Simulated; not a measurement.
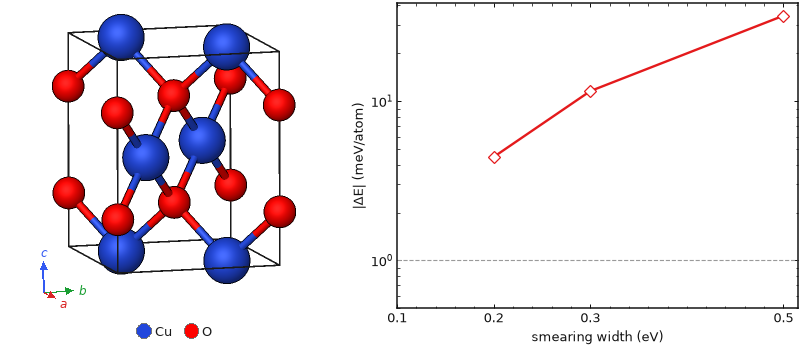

Beside the plot: the structure in its conventional cell.

Convergence test: the smearing width is varied and all else is held.
The run: CuO (P-1, 4 atoms in the cell), by the program, DFT PBEsol, scalar-relativistic, plane waves, PAW; cutoff 420 eV, 14×14×8 k-mesh, Gaussian smearing.
ΔE is the free energy less its value at the smallest setting, 0.1 eV.
Dashed lines or grey bands mark the tolerance: 1 meV/atom.
On logarithmic panels, open markers lie below the reference value and filled ones above.

Q: What is enough for the free energy to 1 meV/atom?

A: The free energy at the last setting but one, 0.2 eV, is still more than 1 meV/atom from the smallest setting's value, so the scan doesn't show it converged. It is off by 34 meV/atom at 0.5 eV, 12 meV/atom at 0.3 eV and 4.5 meV/atom at 0.2 eV (always below it). The free energy falls with the width because it holds the −TS term of the fractional occupations.

Time and hardware: 4 timed runs behind this (PBEsol single point; inputs of 4 atoms) took 45 to 61 s of wall time each, on one thread of Arm Neoverse V1 or Intel Xeon Platinum 8259CL (Skylake/Cascade Lake). The hosts were shared with other jobs. The program was a development build.
